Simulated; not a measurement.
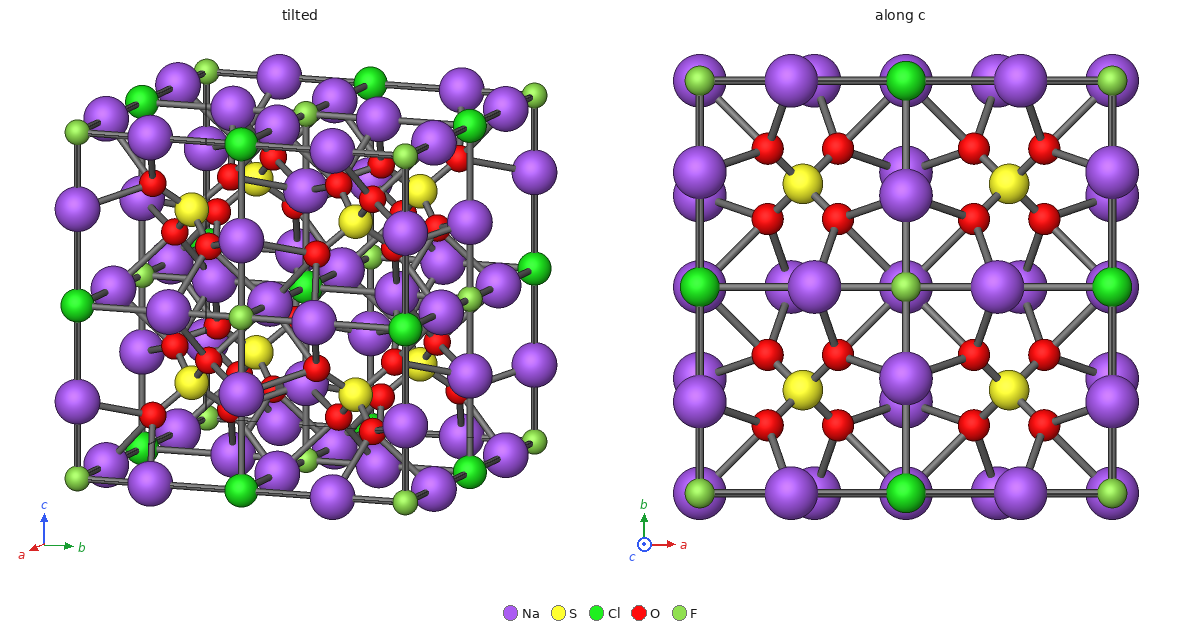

This ball-and-stick model is shown slightly off an axis and along the c axis. The conventional unit cell is outlined; an atom on or near a face, edge or corner is repeated at each equivalent position.

Na₆S₂ClO₈F, space group Fm-3m (No. 225), a = 10.035 Å, b = 10.035 Å, c = 10.035 Å, α = 90.00°, β = 90.00°, γ = 90.00°. The structure comes from a structure listed in the Materials Project. Earlier steps of the study may have refined or changed the cell and positions. It went into a calculation with the program.

This one geometry was computed with an electronic-structure code (DFT, plane waves, PAW) at four levels of theory: HSE06, PBE, PBE0 and r2SCAN. It was relaxed beforehand with r2SCAN.

### Which level gives the highest pressure at this volume, and what does that say about its equilibrium volume?

Highest: PBE (3.8 GPa), which points to the largest equilibrium volume. Lowest, with the smallest volume: HSE06 (0.0 GPa), PBE0 (-0.1 GPa) and r2SCAN (0.0 GPa). Levels within 0.5 GPa of each other can't be told apart.

### How does the band gap change with the level of theory?

PBE: a gap of 5.00 eV, indirect, though the smallest direct gap is only 6 meV larger; r2SCAN: a gap of 5.62 eV, indirect, though the smallest direct gap is only 6 meV larger; HSE06: a gap of 6.72 eV, indirect, though the smallest direct gap is only 6 meV larger; PBE0: a gap of 7.49 eV, indirect, though the smallest direct gap is only 6 meV larger.

### Collect the results in a table.

| level | cutoff (eV) | k-mesh of the run's cell | gap (eV) | pressure (GPa) |
| --- | --- | --- | --- | --- |
| HSE06 | 420 | 4×4×4 | 6.72 | 0.0 |
| PBE | 420 | 4×4×4 | 5.00 | 3.8 |
| PBE0 | 420 | 4×4×4 | 7.49 | -0.1 |
| r2SCAN | 500 | 4×4×4 | 5.62 | 0.0 |

Gaps are taken on the k-mesh, the band path or extra points of each run.

Wall times with 18 atoms in the input: PBE band structure, 11 s; r2SCAN single point, 12 s; PBE0 single point, 90 s; HSE06 single point, 99 s. They ran on one NVIDIA H100 GPU, with 4 threads of AMD EPYC 7R13 (Zen 3). This isn't a like-for-like benchmark. The hosts were shared, so the times are rough. The program was a development build.
